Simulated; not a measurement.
# Single-point calculation, with input and output: Ti$_{8}$O (part 2 of 2)

The same run, continued: Ti$_{8}$O (slab, 18 atoms in the cell); DFT PBE, scalar-relativistic, plane waves, PAW, no spin polarisation; cutoff 420 eV, 7×7×1 k-mesh, Gaussian smearing of 0.1 eV. The structure derives from an entry of the Crystallography Open Database. It belongs to a series of runs on one base structure; here: (1 0 0) slab cut from the bulk.

Geometry of the input (Å; fractional positions):
```
4.7492  0.0000  0.0000
0.0000  5.1149  0.0000
0.0000  0.0000  25.3552
Ti 0.7397  0.8344  0.2958
Ti 0.2603  0.1656  0.2958
Ti 0.7397  0.3344  0.3548
Ti 0.2603  0.6656  0.3548
Ti 0.7397  0.8311  0.4126
Ti 0.2603  0.1689  0.4126
O  0.0000  0.5000  0.4126
Ti 0.7397  0.3344  0.4705
Ti 0.2603  0.6656  0.4705
Ti 0.7397  0.8344  0.5295
Ti 0.2603  0.1656  0.5295
Ti 0.7397  0.3311  0.5874
Ti 0.2603  0.6689  0.5874
O  0.0000  0.0000  0.5874
Ti 0.7397  0.8344  0.6452
Ti 0.2603  0.1656  0.6452
Ti 0.7397  0.3344  0.7042
Ti 0.2603  0.6656  0.7042
```

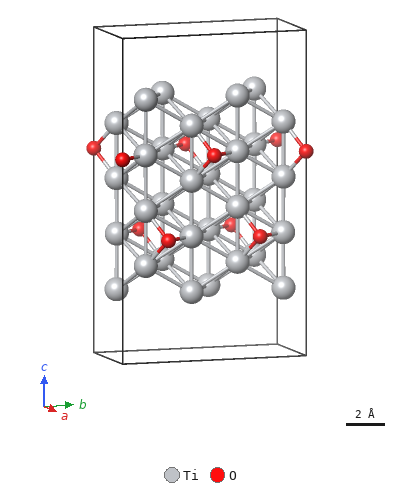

The input geometry (ball-and-stick view of the 1 × 2 repeat of the cell, with the vacuum cut short, seen slightly off an axis). An atom can appear more than once, as a periodic image.

**Output, continued**
```
  k-point 0: bands = ["-52.4555", "-52.4555", "-52.4116", "-52.4116", "-52.2096", "-52.1805", "-52.1208", "-52.1132", "-52.1092", "-52.0885", "-52.0826", "-52.0819", "-52.0795", "-52.0716", "-52.0633", "-52.0614", "-28.9274", "-28.9271", "-28.8603", "-28.8603", "-28.8568", "-28.8184", "-28.7517", "-28.7282", "-28.6827", "-28.6814", "-28.6245", "-28.6238", "-28.6202", "-28.6020", "-28.5559", "-28.5539", "-28.5354", "-28.5345", "-28.5151", "-28.4849", "-28.4843", "-28.4594", "-28.4591", "-28.4539", "-28.4381", "-28.4217", "-28.4206", "-28.3967", "-28.3810", "-28.3653", "-28.3631", "-28.3531", "-28.3105", "-28.2982", "-28.2876", "-28.2813", "-28.2654", "-28.2591", "-28.2546", "-28.2311", "-28.2097", "-28.1947", "-28.1920", "-28.1706", "-28.1538", "-28.1522", "-28.1410", "-28.1186", "-15.9527", "-15.9384", "-2.4635", "-2.3351", "-2.3332", "-2.3022", "-2.2351", "-2.2251", "-0.4913", "0.1533", "1.0829", "1.9999", "2.6941", "2.8368", "2.8498", "2.9395", "3.0295", "3.1226", "3.1747", "3.2160", "3.2678", "3.2819", "3.3246", "3.4391", "3.4669", "3.4863", "3.5443", "3.6943", "3.7604", "3.7686", "3.8577", "3.9569", "4.0262", "4.1892", "4.3481", "4.6673", "4.8515", "4.8540", "4.8672", "4.9739", "4.9816", "5.0188", "5.2575", "5.2948", "5.3272", "5.3300", "5.3681", "5.3876", "5.4387", "5.4596", "5.4970", "5.6486", "5.6525", "5.6570", "5.6835", "5.7421", "5.8744", "5.9195", "5.9964"]
  k-point 1: bands = ["-52.4550", "-52.4549", "-52.4119", "-52.4119", "-52.2053", "-52.1774", "-52.1201", "-52.1185", "-52.1115", "-52.0905", "-52.0866", "-52.0836", "-52.0755", "-52.0700", "-52.0625", "-52.0610", "-28.9270", "-28.9264", "-28.8613", "-28.8613", "-28.8493", "-28.8101", "-28.7493", "-28.7251", "-28.6755", "-28.6734", "-28.6377", "-28.6185", "-28.6087", "-28.5966", "-28.5712", "-28.5700", "-28.5432", "-28.5427", "-28.5292", "-28.4928", "-28.4802", "-28.4770", "-28.4706", "-28.4366", "-28.4319", "-28.4187", "-28.4145", "-28.3881", "-28.3794", "-28.3677", "-28.3593", "-28.3305", "-28.2997", "-28.2985", "-28.2825", "-28.2824", "-28.2721", "-28.2534", "-28.2496", "-28.2319", "-28.2292", "-28.1933", "-28.1875", "-28.1840", "-28.1613", "-28.1432", "-28.1388", "-28.1315", "-15.9493", "-15.9364", "-2.4560", "-2.3599", "-2.3184", "-2.2884", "-2.2863", "-2.2532", "-0.3189", "0.2935", "1.1712", "2.0793", "2.6343", "2.7823", "2.9365", "2.9394", "2.9850", "3.0513", "3.1006", "3.1943", "3.2486", "3.2719", "3.3227", "3.3325", "3.3808", "3.4388", "3.5393", "3.6162", "3.7583", "3.8256", "3.8745", "3.9449", "4.0861", "4.1761", "4.3000", "4.6218", "4.8485", "4.8797", "4.9121", "4.9916", "4.9989", "5.0385", "5.1408", "5.2231", "5.2995", "5.3123", "5.3243", "5.3838", "5.4075", "5.5066", "5.5477", "5.5874", "5.5932", "5.6759", "5.7209", "5.7327", "5.8561", "5.8630", "5.8979"]
  k-point 2: bands = ["-52.4537", "-52.4537", "-52.4125", "-52.4125", "-52.1932", "-52.1684", "-52.1333", "-52.1242", "-52.1142", "-52.0962", "-52.0871", "-52.0839", "-52.0729", "-52.0692", "-52.0612", "-52.0604", "-28.9275", "-28.9261", "-28.8637", "-28.8636", "-28.8250", "-28.7878", "-28.7446", "-28.7269", "-28.6560", "-28.6546", "-28.6508", "-28.6250", "-28.6009", "-28.5996", "-28.5877", "-28.5845", "-28.5630", "-28.5453", "-28.5249", "-28.5215", "-28.4949", "-28.4931", "-28.4725", "-28.4494", "-28.4180", "-28.4136", "-28.4034", "-28.3797", "-28.3634", "-28.3503", "-28.3324", "-28.3181", "-28.3162", "-28.3029", "-28.2758", "-28.2746", "-28.2680", "-28.2639", "-28.2468", "-28.2423", "-28.2246", "-28.1987", "-28.1930", "-28.1807", "-28.1699", "-28.1542", "-28.1472", "-28.1387", "-15.9413", "-15.9325", "-2.4539", "-2.4302", "-2.3737", "-2.3059", "-2.2767", "-2.2481", "0.1360", "0.6793", "1.4261", "2.2056", "2.2793", "2.5861", "2.7989", "2.8922", "2.9535", "3.0199", "3.0633", "3.0984", "3.1380", "3.1556", "3.2216", "3.2717", "3.3956", "3.4487", "3.5017", "3.7210", "3.7233", "3.8854", "3.8959", "3.9374", "4.1481", "4.1894", "4.2186", "4.4576", "4.6354", "4.7512", "4.9336", "4.9569", "5.0008", "5.0284", "5.0952", "5.1708", "5.2300", "5.2398", "5.3126", "5.3302", "5.3734", "5.4447", "5.4986", "5.6024", "5.6421", "5.6547", "5.6955", "5.8345", "5.9156", "5.9540", "6.0384"]
  k-point 24: bands = ["-52.4406", "-52.4406", "-52.4244", "-52.4244", "-52.1697", "-52.1494", "-52.1345", "-52.1238", "-52.1035", "-52.0938", "-52.0926", "-52.0853", "-52.0840", "-52.0796", "-52.0781", "-52.0727", "-28.9167", "-28.9155", "-28.8882", "-28.8874", "-28.7718", "-28.7561", "-28.7540", "-28.7505", "-28.7126", "-28.7125", "-28.6927", "-28.6359", "-28.6279", "-28.6092", "-28.5951", "-28.5947", "-28.5833", "-28.5370", "-28.5285", "-28.5265", "-28.5074", "-28.4982", "-28.4596", "-28.4456", "-28.4107", "-28.4017", "-28.3734", "-28.3386", "-28.3301", "-28.3159", "-28.3094", "-28.3026", "-28.2878", "-28.2802", "-28.2777", "-28.2740", "-28.2571", "-28.2352", "-28.2297", "-28.2293", "-28.2203", "-28.2078", "-28.1974", "-28.1956", "-28.1897", "-28.1854", "-28.1595", "-28.1517", "-15.9327", "-15.9314", "-2.5231", "-2.4151", "-2.3392", "-2.3284", "-2.3114", "-2.2879", "1.0453", "1.4930", "1.7762", "2.0442", "2.0736", "2.4206", "2.5429", "2.7535", "2.8865", "3.0446", "3.2750", "3.3208", "3.3417", "3.3917", "3.7311", "3.7590", "3.8204", "3.9302", "3.9312", "3.9841", "3.9890", "4.0696", "4.0966", "4.1793", "4.2213", "4.2700", "4.3211", "4.3471", "4.4654", "4.5601", "4.6045", "4.6612", "4.6755", "4.7564", "4.8266", "4.9328", "4.9938", "5.0017", "5.0032", "5.1066", "5.1589", "5.2418", "5.3407", "5.4212", "5.5935", "5.6156", "5.7514", "5.8800", "5.9267", "5.9928", "6.0077"]
```

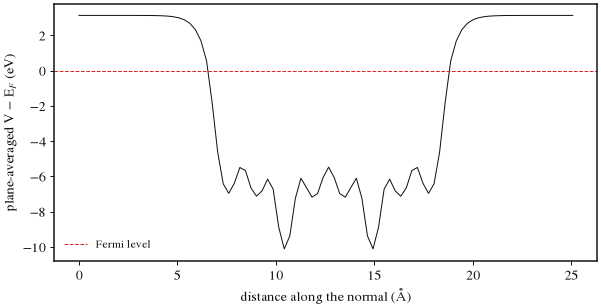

Plane average of the electrostatic potential energy of an electron across the cell, from the Fermi level. The vacuum level lies 3.13 eV above the Fermi level.

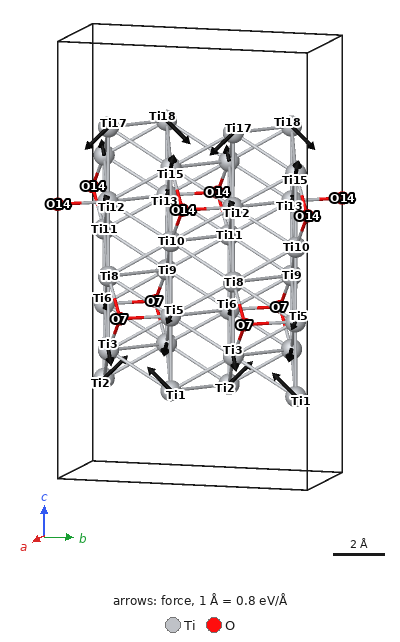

Forces on the atoms as black arrows (ball-and-stick view of the 1 × 2 repeat of the cell, with the vacuum cut short, seen slightly off an axis; atoms are numbered from 1 in the order of the input); the smallest are left out. The largest act on Ti1, Ti2, Ti17, Ti18 (1.06 eV/Å); Ti3, Ti4, Ti15, Ti16 (0.57 eV/Å). The geometry is not a stationary point of this energy.

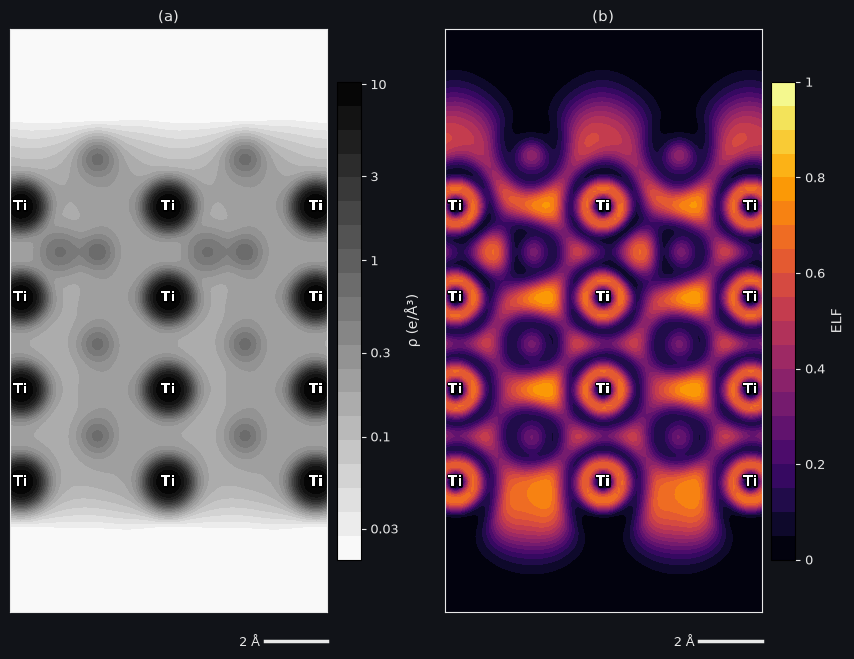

(a) valence charge density (pseudo); (b) ELF on the (010) plane of the calculation cell, a cut from vacuum to vacuum. The section cuts through Ti sites. Ti–Ti (2.96 Å): ρ at the midpoint is about 0.19 e/Å³; the ELF is about 0.30 at the midpoint; no shared electron pair. The density dies away to nearly zero in the vacuum. The strong features right at Ti lie inside the PAW spheres (semicore, d or f shells) and say nothing about bonding. The fields are those of the smooth PAW valence density.

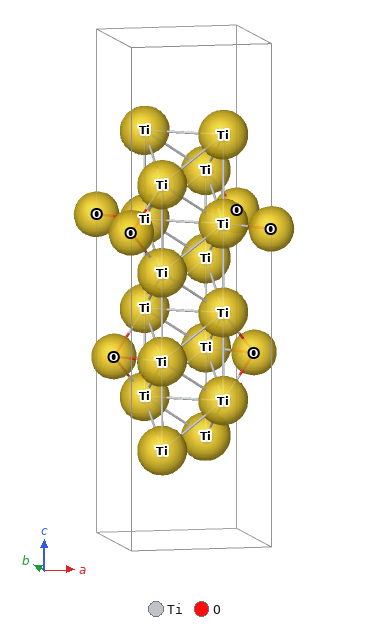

Isosurface of the valence pseudo-density at 1 e/Å³ (yellow), seen slightly off an axis. Sticks mark near contacts. At this value the density breaks into separate islands; it holds about 70 % of the electrons treated as valence (semicore included). It is pinched off along the Ti–O (2.10 Å), Ti–Ti (2.84 Å), Ti–Ti (2.93 Å) and Ti–Ti (3.00 Å) contacts. On the grid the lowest density along these lines, outside the cores, is 0.46 e/Å³ (Ti–O, 2.10 Å), 0.21 e/Å³ (Ti–Ti, 2.84 Å), 0.18 e/Å³ (Ti–Ti, 2.93 Å) and 0.16 e/Å³ (Ti–Ti, 3.00 Å).

Cost: the PBE single point behind this (18 atoms in its input) took 2.8 min of wall time on 2 threads of Intel Xeon Platinum 8488C (Sapphire Rapids), with a peak memory of 2 GiB. Command: `dft run input.yaml --threads 2 --pin off --max-ram 5120MiB --backend cpu --events-out ev --progress --plain --runs-dir out`. The host was shared, and the program was a development build.
